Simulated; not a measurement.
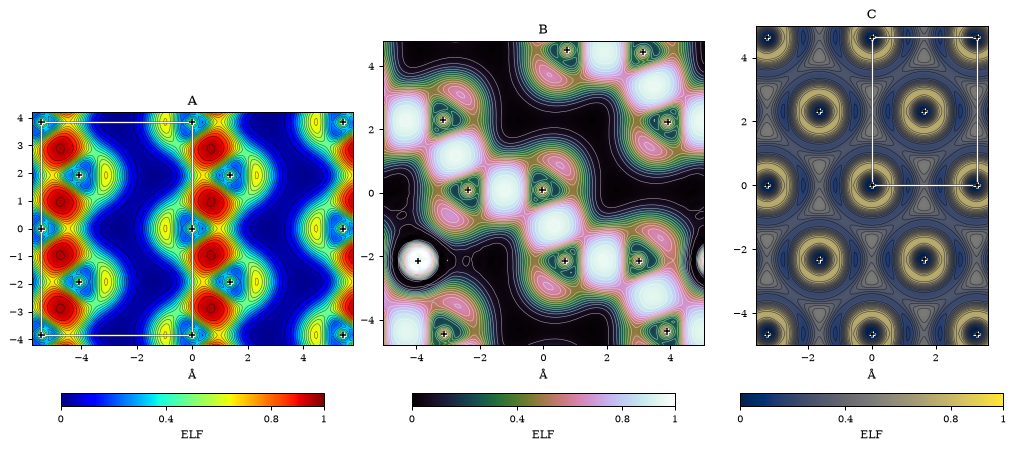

The ELF of 3 systems, each on a plane through atoms (crosses mark nuclei in the plane).

All numbers below come from DFT PBEsol, scalar-relativistic, plane waves, PAW.

System 1: LiSi32 (cell charge +1, with a compensating background) (cell with a defect), the (100) plane of the calculation cell. 

```
CELL_PARAMETERS angstrom
-5.43383 5.43383 -5.43383
5.43383 -5.43383 -5.43383
-5.43383 -5.43383 5.43383
ATOMIC_POSITIONS crystal
Si 0.00037 0.50015 0.75146
Si 0.75113 0.50016 0.00073
Si 0.49997 0.50013 0.24138
Si 0.24892 0.24909 0.74958
Si 0.24107 0.50015 0.50037
Si 0.99973 0.25095 0.00003
Si 0.74929 0.24910 0.24922
Si 0.50000 0.00051 0.75145
Si 0.50009 0.24125 0.50038
Si 0.25076 0.99979 0.99998
Si 0.99963 0.99977 0.25107
Si 0.75900 0.75917 0.75929
Si 0.75112 0.00052 0.50036
Si 0.50007 0.75129 0.00075
Si 0.24894 0.74948 0.24924
Si 0.00043 0.75128 0.50037
Si 0.25004 0.75015 0.00032
Si 0.00003 0.75016 0.25035
Si 0.75099 0.75110 0.50030
Si 0.50002 0.50016 0.99371
Si 0.50002 0.75112 0.75132
Si 0.24907 0.50024 0.24944
Si 0.99338 0.50016 0.50037
Si 0.75004 0.25014 0.00031
Si 0.75102 0.50023 0.75137
Si 0.50002 0.24919 0.24938
Si 0.24906 0.24917 0.50030
Si 0.00669 0.00683 0.00702
Si 0.00003 0.25015 0.75035
Si 0.75003 0.00022 0.25038
Si 0.50003 0.99354 0.50037
Si 0.25003 0.00021 0.75037
Li 0.50006 0.50021 0.50039
```

System 2: Ta, the (011) plane of the conventional cell. Space group Im-3m; computed without spin polarisation.

```
Ta
1.0
     3.28052    0.00000    0.00000
     0.00000    3.28052    0.00000
     0.00000    0.00000    3.28052
Ta
2
Direct
  0.00000 0.00000 0.00000
  0.50000 0.50000 0.50000
```

System 3: Si, the (110) plane of the conventional cell. Space group Fd-3m; a cell that goes back to a database of computed crystals (as listed there, or changed since), not necessarily the ambient phase.

**Which map belongs to which system?**

Panel A is system 3, Si: the plane holds Si. Si–Si (2.35 Å): the ELF peaks at about 0.95 between the atoms; localised, covalent bonding. Panel B is system 1, LiSi32: the plane holds Si and Li. Si–Si (2.33 Å): the ELF peaks at about 0.95 between the atoms. Panel C is system 2, Ta: the plane holds Ta. Ta–Ta (2.84 Å): the ELF is about 0.30 at the midpoint (no shared electron pair shows on this line).

Wall times: PBEsol cell relaxation (2 runs), 1.1 to 3.3 s each on 2 to 4 threads; PBEsol relaxation (33 atoms), 2 min on 4 threads. They ran on Arm Neoverse V2 or Intel Xeon 6975P-C (Granite Rapids). Launch command of the longest: `dft run input.yaml --threads 4 --pin off --max-ram 10240MiB --backend cpu --events-out ev --progress --plain --runs-dir out`. Each time covers all that its run computed. The hosts were shared, so the times are rough. The program was a development build.
